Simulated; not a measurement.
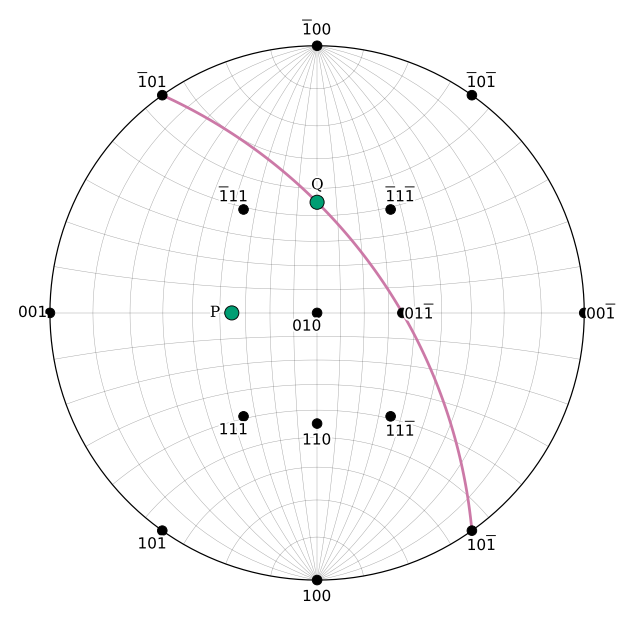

For Ba, the geometry relaxed at a target pressure of 25 GPa with DFT PBEsol, scalar-relativistic, plane waves, PAW: stereographic projection of plane normals (upper hemisphere) centred on (0 1 0). Geometry calculated from the standardised cell; symmetry tolerance 0.002 Å.

a = 3.240 Å, b = 3.240 Å, c = 4.557 Å, α = 90.00°, β = 90.00°, γ = 90.00°.

Index the poles marked P, Q.

Answer. P is (0 1 1), 35.4° from the centre; Q is (−1 1 0), 45.0° from the centre.

Which zone does the coloured great circle trace?

Answer. The zone [1 1 1]: its poles satisfy h + k + l = 0.

What is the angle between the normals of (−1 1 1) and (1 1 0), and what are their d_hkl = 1/|g|?

Answer. 90.0°; d = 2.047 Å and 2.291 Å.

Timing: the run behind this (2 atoms in its input) took 49 s (wall time) on one thread (processor not recorded). The program was a development build.
